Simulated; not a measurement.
**Geometry relaxation of Nb**

Nb (1 atom in the cell), computed with DFT PBE, scalar-relativistic, plane waves, PAW, no spin polarisation.

The structure was made by swapping elements on the sites of another compound; it need not be a known phase. It belongs to a series of runs on one base structure; here: Ta -> Nb on all its sites, cell and atoms relaxed. Figures and captions count atoms from 1; the log counts them from 0 in places.

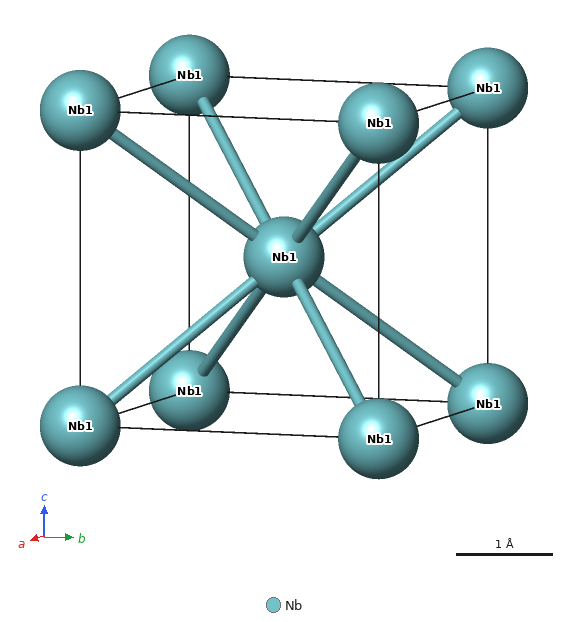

Fig. 1: The structure as given in the input (ball-and-stick view of the cell 2 times as large as that of the calculation, set on its symmetry axes, seen slightly off an axis; atoms are numbered from 1 in the order of the input).

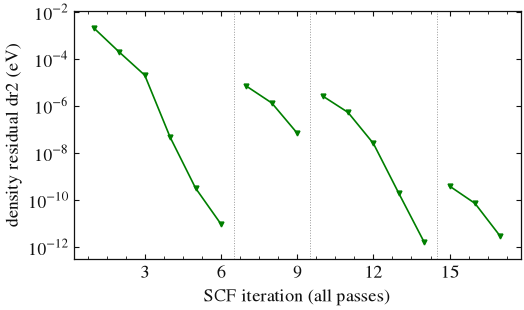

Fig. 2: Convergence of the self-consistent field: density residual dr2 against the SCF iteration. The dotted lines part the SCF passes of the relaxation: geometry steps, rejected trials and re-solves on a re-selected basis. The passes take 6, 3, 5 and 3 iterations.

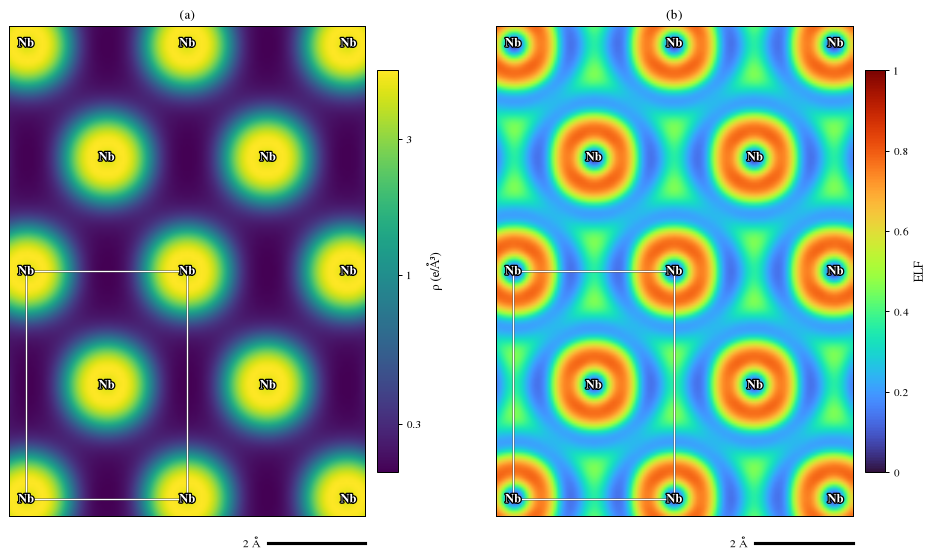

Fig. 3: (a) valence charge density (pseudo); (b) electron localisation function on the (011) plane of the conventional cell. Nb–Nb (2.87 Å): ρ is about 0.28 e/Å³ halfway; the ELF is about 0.25 at the midpoint (no localised pair between them). Away from the nuclei the density in this plane falls to 0.2 e/Å³ at its lowest. The strong features right at Nb lie inside the PAW spheres (semicore, d or f shells) and say nothing about bonding. The plotted fields are those of the smooth pseudo-waves, so they aren't physical inside the PAW spheres.

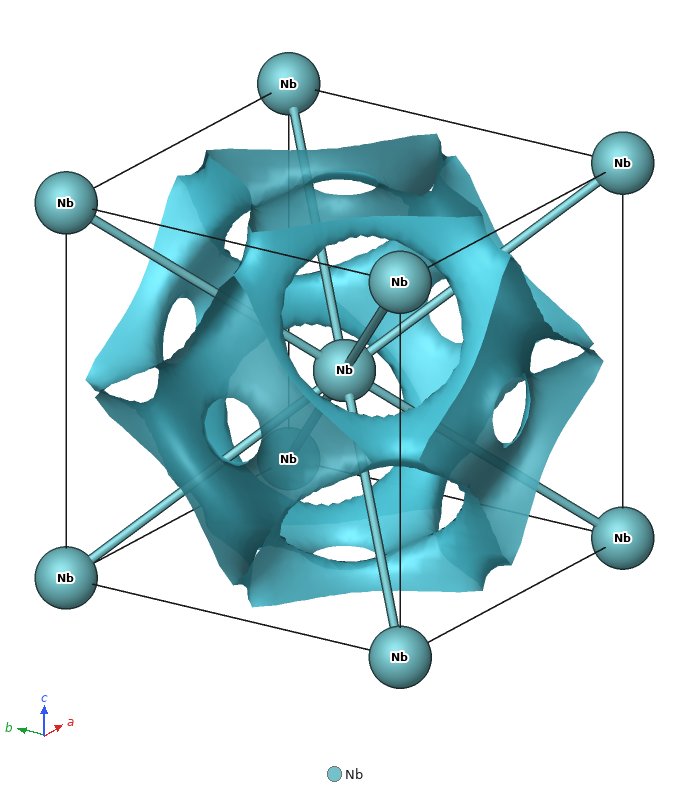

Fig. 4: Isosurface of the electron localisation function at 0.4 (cyan), seen at an oblique angle. Core shells and regions of very low density are left out. Sticks mark near contacts. The outline is the cell set on symmetry axes. Values along some short contacts: Nb–Nb (2.87 Å): the ELF is about 0.25 at the midpoint; no shared electron pair.

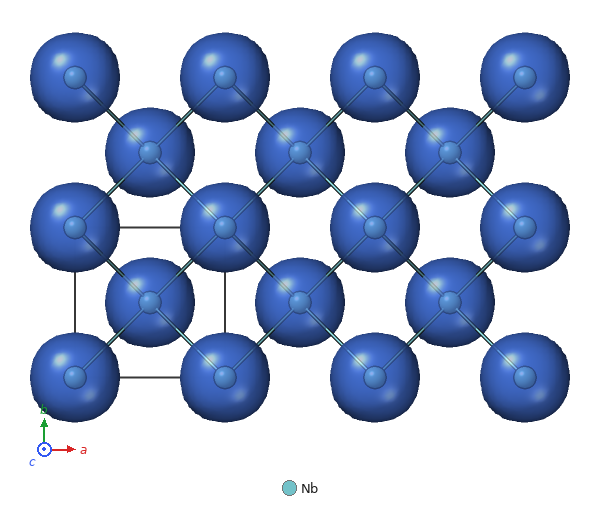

Fig. 5: Isosurface of the valence charge density (pseudo) at 0.6 e/Å³ (blue), seen along the c axis. Sticks mark near contacts. The outline is the cell set on symmetry axes. At this value the density breaks into separate islands; it holds about 70 % of the electrons treated as valence (semicore included). It is pinched off along the Nb–Nb (2.87 Å) contacts. On the grid the lowest density along these lines, outside the cores, is 0.28 e/Å³ (Nb–Nb, 2.87 Å).

The input and output of the run follow.

Input file:
```yaml
crystal:
  lattice:
    - [-1.6570198772, 1.6570198772, 1.6570198772]
    - [1.6570198772, -1.6570198772, 1.6570198772]
    - [1.6570198772, 1.6570198772, -1.6570198772]
  atoms:
    - { symbol: Nb, position: [0.0, 0.0, 0.0] }
basis:
  ecutwfc: 420
kpoints:
  mp_grid: { grid: [18, 18, 18] }
hamiltonian:
  xc: pbe
scf:
  occupations: { method: gaussian, width: 0.1 }
output:
  forces: true
  stress: true
  eigenvalues: true
  write_density: true
  write_potential: true
  elf: true
  volumetric_format: npy
relax:
  adjacent_minimum: "off"
  f_tol: 0.01
  max_steps: 60
  cell: { stress_tol: 0.1 }
```

Launched with:
```bash
dft run input.yaml --threads 1 --pin off --max-ram 2560MiB --backend cpu --events-out ev --progress --plain --runs-dir out
```

The program's output:
```
Engine: dft, aarch64-unknown-linux-gnu
Pseudopotentials: kind: paw
Pseudopotential: Nb, paw, valence charge 13, recommended cutoff 420 eV (normal), Nb.paw
Functional definition: PBE
  parameter kappa = 0.804
  parameter beta = 0.06672455060314922
  exchange = pbe_x(kappa = kappa, mu = beta*pi^2/3)
  correlation = pbe_c(beta = beta)
Crystal: 1 atoms, lattice volume = 18.199 Å³
Basis set: ecut = 420 eV, 369 PW (Γ), exchange–correlation on 40×40×40 points (8 copies of the dense FFT grid, shifted against one another)
Bands: 11, of which v1, the nominal top of the filled ones, is band 7 counted from 1 (6 counted from 0)
Symmetry: 48 space group operations
Space group: Im-3m (ITA 229), of the structure as read, at distance tolerance 2.6e-5 Å
k-points: 195 of 5832
Non-local potential: Nb, projectors of the file, l = 0: 3, l = 1: 2, l = 2: 2, l = 3: 1
PAW form: soft (Blöchl's): semilocal exchange-correlation on the pseudo side does not see the compensation charge
PAW one-centre angular grid: Nb, 590 points (default); XC on 64 Gauss nodes
Initial density: superposition of atomic densities (neutral atoms: chi_scale 0, normalization atom), corrected by the library's trained network
Initial wavefunctions: pseudopotential atomic-orbital guess
Functional: x = pbe(κ = 0.804, μ = 0.2195149727645171), c = pbe(β = 0.06672455060314922)
SCF iter   1: F=—  HF=-4552.287385 eV  |F-HF|=—  |Δ(HF+E_count)|=         —  Δρ=3.74e-3  dr2=2.05e-3  ethr=1.77e-3  ⟨swp⟩=5.0  Hψ=12323  notcnv=0
preconditioner: auto → none  [metal: Δε(μ)=0.015 eV  Ē_g=7.535 eV  σ=0.100 eV  W_gap=0.08  n_scr=0 (ndim 8)  ℏωp=19.5 eV  f_vac=0.000  D(μ)=1.68/eV (n_scr^D=18)]
SCF iter   2: F=—  HF=-4552.286980 eV  |F-HF|=—  |Δ(HF+E_count)|=   4.05e-4  Δρ=1.49e-3  dr2=1.94e-4  ethr=1.58e-5  ⟨swp⟩=2.2  Hψ=4476  notcnv=0
SCF iter   3: F=—  HF=-4552.286991 eV  |F-HF|=—  |Δ(HF+E_count)|=   1.13e-5  Δρ=4.63e-4  dr2=2.03e-5  ethr=1.49e-6  ⟨swp⟩=1.0  Hψ=2089  notcnv=0
SCF iter   4: F=—  HF=-4552.286994 eV  |F-HF|=—  |Δ(HF+E_count)|=   2.57e-6  Δρ=3.21e-5  dr2=4.65e-8  ethr=1.56e-7  ⟨swp⟩=1.0  Hψ=2089  notcnv=0
iter 5 did not close the SCF: its close was put off for the readings that it lacked (scf_convergence_deferred on its scf_iter line)
SCF iter   5: F=-4552.286994 eV  HF=-4552.286994 eV  |F-HF|=2.55e-11  |Δ(HF+E_count)|=   5.54e-8  Δρ=2.43e-6  dr2=3.19e-10  ethr=3.58e-10  ⟨swp⟩=2.1  Hψ=3355  notcnv=0
SCF iter   6: F=-4552.286994 eV  HF=-4552.286994 eV  |F-HF|=5.46e-12  |Δ(HF+E_count)|=  3.46e-11  Δρ=4.93e-7  dr2=9.41e-12  ethr=2.45e-12  ⟨swp⟩=4.8  Hψ=9647  notcnv=0
SCF 1 converged in 6 iterations: F = -4552.286994 eV  dr2 = 9.41e-12
  greatest PAW one-centre occupation: 0.998 electrons in one spin orbital (limit 2), on the Nb atom at site 0 (counted from 0), in its partial waves of l = 0
relax step   1: F+E_penalty+E_count = -4552.28699361 eV  Δ(F+E_penalty+E_count) = +0.000e0 eV  max|allowed force component| = 0.000e0 eV/Å  Δτ_max = 0.0000 Å  P = -0.442 GPa  Ω = 18.199 Å³  (6 SCF iters, accepted)
Crystal: 1 atoms, lattice volume = 18.040 Å³
Initial density: handed on by an earlier stage of this run
Initial wavefunctions: those handed on with the density
iter 1 solved again at ethr=3.67e-8 eV; its pass at ethr=3.10e-3 eV (dr2=4.77e-6 eV) is discarded
SCF iter   1: F=—  HF=-4552.286727 eV  |F-HF|=—  |Δ(HF+E_count)|=         —  Δρ=3.12e-4  dr2=6.99e-6  ethr=3.67e-8  ⟨swp⟩=3.2  Hψ=16133  notcnv=0
preconditioner: auto → none  [metal: Δε(μ)=0.022 eV  Ē_g=7.586 eV  σ=0.100 eV  W_gap=0.12  n_scr=0 (ndim 8)  ℏωp=19.5 eV  f_vac=0.000  D(μ)=1.66/eV (n_scr^D=18)]
SCF iter   2: F=—  HF=-4552.286730 eV  |F-HF|=—  |Δ(HF+E_count)|=   2.63e-6  Δρ=1.45e-4  dr2=1.34e-6  ethr=3.67e-8  ⟨swp⟩=2.2  Hψ=3157  notcnv=0
SCF iter   3: F=-4552.286731 eV  HF=-4552.286731 eV  |F-HF|=7.55e-9  |Δ(HF+E_count)|=   1.31e-6  Δρ=2.78e-5  dr2=6.98e-8  ethr=7.69e-10  ⟨swp⟩=5.7  Hψ=10785  notcnv=0
SCF 2 converged in 3 iterations: F = -4552.286731 eV  dr2 = 6.98e-8
relax step   2: F+E_penalty+E_count = -4552.28673085 eV  Δ(F+E_penalty+E_count) = +2.628e-4 eV  max|allowed force component| = 0.000e0 eV/Å  Δτ_max = 0.0000 Å  P = +1.041 GPa  Ω = 18.040 Å³  energy of the carried Pulay correction = +2.944e-5 eV  (3 SCF iters, dr2 threshold 1.00e-7 eV, rejected (line search))
Crystal: 1 atoms, lattice volume = 18.151 Å³
iter 1 solved again at ethr=1.40e-8 eV; its pass at ethr=3.10e-3 eV (dr2=1.82e-6 eV) is discarded
SCF iter   1: F=—  HF=-4552.287067 eV  |F-HF|=—  |Δ(HF+E_count)|=         —  Δρ=1.92e-4  dr2=2.66e-6  ethr=1.40e-8  ⟨swp⟩=3.3  Hψ=15935  notcnv=0
preconditioner: auto → none  [metal: Δε(μ)=0.013 eV  Ē_g=7.546 eV  σ=0.100 eV  W_gap=0.07  n_scr=0 (ndim 8)  ℏωp=19.5 eV  f_vac=0.000  D(μ)=1.68/eV (n_scr^D=18)]
SCF iter   2: F=—  HF=-4552.287068 eV  |F-HF|=—  |Δ(HF+E_count)|=   8.55e-7  Δρ=9.05e-5  dr2=5.34e-7  ethr=1.40e-8  ⟨swp⟩=2.0  Hψ=3070  notcnv=0
SCF iter   3: F=—  HF=-4552.287069 eV  |F-HF|=—  |Δ(HF+E_count)|=   5.22e-7  Δρ=1.59e-5  dr2=2.54e-8  ethr=4.10e-9  ⟨swp⟩=1.5  Hψ=2645  notcnv=0
SCF iter   4: F=—  HF=-4552.287069 eV  |F-HF|=—  |Δ(HF+E_count)|=   1.07e-9  Δρ=2.08e-6  dr2=1.93e-10  ethr=1.96e-10  ⟨swp⟩=2.6  Hψ=3328  notcnv=0
SCF iter   5: F=-4552.287069 eV  HF=-4552.287069 eV  |F-HF|=0.00e0  |Δ(HF+E_count)|=  8.19e-11  Δρ=1.69e-7  dr2=1.60e-12  ethr=1.00e-12  ⟨swp⟩=5.1  Hψ=8028  notcnv=0
SCF 3 converged in 5 iterations: F = -4552.287069 eV  dr2 = 1.60e-12
relax step   3: F+E_penalty+E_count = -4552.28706867 eV  Δ(F+E_penalty+E_count) = -7.506e-5 eV  max|allowed force component| = 0.000e0 eV/Å  Δτ_max = 0.0000 Å  P = -0.003 GPa  Ω = 18.151 Å³  energy of the carried Pulay correction = +8.805e-6 eV  (5 SCF iters, accepted)
Initial wavefunctions: pseudopotential atomic-orbital guess (no wavefunctions were taken with the density)
iter 1 solved again at ethr=2.26e-8 eV; its pass at ethr=3.10e-3 eV (dr2=2.93e-6 eV) is discarded
SCF iter   1: F=—  HF=-4552.287061 eV  |F-HF|=—  |Δ(HF+E_count)|=         —  Δρ=4.03e-6  dr2=3.89e-10  ethr=2.26e-8  ⟨swp⟩=3.1  Hψ=18761  notcnv=0
preconditioner: auto → none  [metal: Δε(μ)=0.013 eV  Ē_g=7.545 eV  σ=0.100 eV  W_gap=0.07  n_scr=0 (ndim 8)  ℏωp=19.5 eV  f_vac=0.000  D(μ)=1.68/eV (n_scr^D=18)]
SCF iter   2: F=—  HF=-4552.287061 eV  |F-HF|=—  |Δ(HF+E_count)|=   4.23e-7  Δρ=1.85e-6  dr2=7.16e-11  ethr=2.99e-12  ⟨swp⟩=2.2  Hψ=3461  notcnv=0
SCF iter   3: F=-4552.287061 eV  HF=-4552.287061 eV  |F-HF|=5.46e-12  |Δ(HF+E_count)|=  1.06e-10  Δρ=2.73e-7  dr2=2.82e-12  ethr=1.00e-12  ⟨swp⟩=5.7  Hψ=9055  notcnv=0
SCF 4 converged in 3 iterations: F = -4552.287061 eV  dr2 = 2.82e-12
relax step   4: F+E_penalty+E_count = -4552.28706053 eV  Δ(F+E_penalty+E_count) = +8.138e-6 eV  max|allowed force component| = 0.000e0 eV/Å  Δτ_max = 0.0000 Å  P = -0.003 GPa  Ω = 18.151 Å³  stress off target by 3.03e-3 GPa  SCF on the basis re-selected at this cell (its energy is not comparable with the rows above)  (3 SCF iters)
basis re-selected at this cell: Δ(F+E_penalty+E_count) = +8.138e-6 eV, ΔP = -0.000 GPa vs the last step (what re-selecting the basis moved, of the pressure what is left beyond the Pulay correction that the steps carried, after the strain that the cell walked since its last selection, with what the two solves' SCF thresholds leave and, on support functions, any second-order correction that the steps lacked; it is no measure of the basis error at this ecutwfc). This SCF's stress stands 3.03e-3 GPa from its target on what of the cell is left free (relax.cell.stress_tol is 1.00e-1 GPa) and its largest allowed force component is 0.00e0 eV/Å (relax.f_tol is 1.00e-2 eV/Å): within both
SCF converged after 3 iterations
Free energy (F): -4552.287061 eV
Harris-Foulkes:  -4552.287061 eV  (|F-HF|=5.46e-12)
Internal energy: -4552.278666 eV  (E = F + TS)
E sigma→0 (E₀):  -4552.282863 eV
Entropy (-TS):   -0.008394 eV (-8.394 meV/atom)
Fermi energy:    17.601495 eV
--- Per-component energies (eV) ---
  E_band       = -69.472513
  E_kinetic    = 394.937391
  E_local      = -697.864716  (includes V_loc(G=0)·N_el)
  E_nonlocal   = 119.867156
  E_hartree    = 217.179078
  E_xc         = -175.659150
  E_vxc        = -213.110152  (∫ρ·V_xc dr)
  E_paw        = -3073.404844  (= ΣΔE_a)
  E_vpaw       = -107.660319  (= ΣTr[D̂ρ^β])
  E_aug_tail   = 0.000006  (compensation charges beyond the density's cutoff)
  E_ewald      = -1337.333587
  E_smearing   = -0.008394  (= −TS)
  E_closure    = 0.000000  (closes the sum)
  Σ components = -4552.287061   (vs F -4552.287061, Δ=0.00e0)
--- Forces (eV/Å), atoms counted from 1 ---
  atom   1  Nb     0.00000000     0.00000000    -0.00000000
  max |Σ_I F_I| component: 9.86e-32 eV/Å
--- Stress (GPa, compression-positive) ---
       -0.003030      -0.000000       0.000000
       -0.000000      -0.003030       0.000000
        0.000000       0.000000      -0.003030
  P = ⅓ Tr σ = -0.0030 GPa (-0.030 kbar)
--- Band table (eV; the first three rows and the last of 195) ---
  k-point 0: bands = ["-36.7315", "-12.0597", "-12.0597", "-12.0597", "11.7231", "17.9829", "17.9829", "17.9829", "20.8667", "20.8667", "31.7333"]
  k-point 1: bands = ["-36.7244", "-12.1029", "-12.0728", "-12.0601", "11.8499", "17.9046", "17.9652", "18.1039", "20.7443", "20.8669", "31.8378"]
  k-point 2: bands = ["-36.7040", "-12.2258", "-12.1104", "-12.0610", "12.2133", "17.6882", "17.8894", "18.4622", "20.4818", "20.8737", "32.0951"]
  k-point 194: bands = ["-36.3245", "-12.9679", "-12.9679", "-12.9679", "13.9379", "13.9379", "23.1679", "23.1679", "23.1679", "26.6218", "26.6218"]
--- Relaxed structure (3 steps of the walk, 2 accepted, 1 SCFs on fresh bases) ---
  F+E_penalty+E_count = -4552.28706053 eV   max|allowed force component| = 0.000e0 eV/Å   (the final SCF, on the basis selected at the relaxed cell)
  cell:  # Å, volume = 18.1512 Å³
    - [-1.6555743017745, 1.6555743017745, 1.6555743017745]
    - [1.6555743017745, -1.6555743017745, 1.6555743017745]
    - [1.6555743017745, 1.6555743017745, -1.6555743017745]
  atoms:
    - { symbol: Nb, position: [0.0, 0.0, 0.0] }
```

Trajectory as extended XYZ (Å, eV, eV/Å), 4 frames, from step=1 to step=4:
```
1
Lattice="-1.6570 1.6570 1.6570 1.6570 -1.6570 1.6570 1.6570 1.6570 -1.6570" Properties=species:S:1:pos:R:3:forces:R:3 step=1 energy=-4552.28699 pressure_GPa=-0.44
Nb    0.0000    0.0000    0.0000    0.0000   0.0000   0.0000
1
Lattice="-1.6522 1.6522 1.6522 1.6522 -1.6522 1.6522 1.6522 1.6522 -1.6522" Properties=species:S:1:pos:R:3:forces:R:3 step=2 energy=-4552.28673 pressure_GPa=1.04 accepted=F
Nb    0.0000    0.0000    0.0000    0.0000   0.0000   0.0000
1
Lattice="-1.6556 1.6556 1.6556 1.6556 -1.6556 1.6556 1.6556 1.6556 -1.6556" Properties=species:S:1:pos:R:3:forces:R:3 step=3 energy=-4552.28707 pressure_GPa=-0.00
Nb    0.0000    0.0000    0.0000    0.0000   0.0000   0.0000
1
Lattice="-1.6556 1.6556 1.6556 1.6556 -1.6556 1.6556 1.6556 1.6556 -1.6556" Properties=species:S:1:pos:R:3:forces:R:3 step=4 energy=-4552.28706 pressure_GPa=-0.00
Nb    0.0000    0.0000    0.0000    0.0000   0.0000   0.0000
```

Key numbers:

```csv
quantity,value
outcome,converged
space group (tolerance 0.01 Å),Im-3m (229)
electrons treated,13
free energy,−4552.2871 eV
Fermi energy,17.601 eV
gap on the k-point mesh,none (metallic)
pressure,0.00 GPa
final volume,18.15 Å³
largest force (length of the vector) at the end,under 0.001 eV/Å
final cell,"a = 2.868 Å, b = 2.868 Å, c = 2.868 Å, α = 109.47°, β = 109.47°, γ = 109.47°"
hardware,"1 thread of Arm Neoverse V1, 24 GiB of memory available, shared host"
wall time,9.7 s
peak memory,0.32 GiB
```
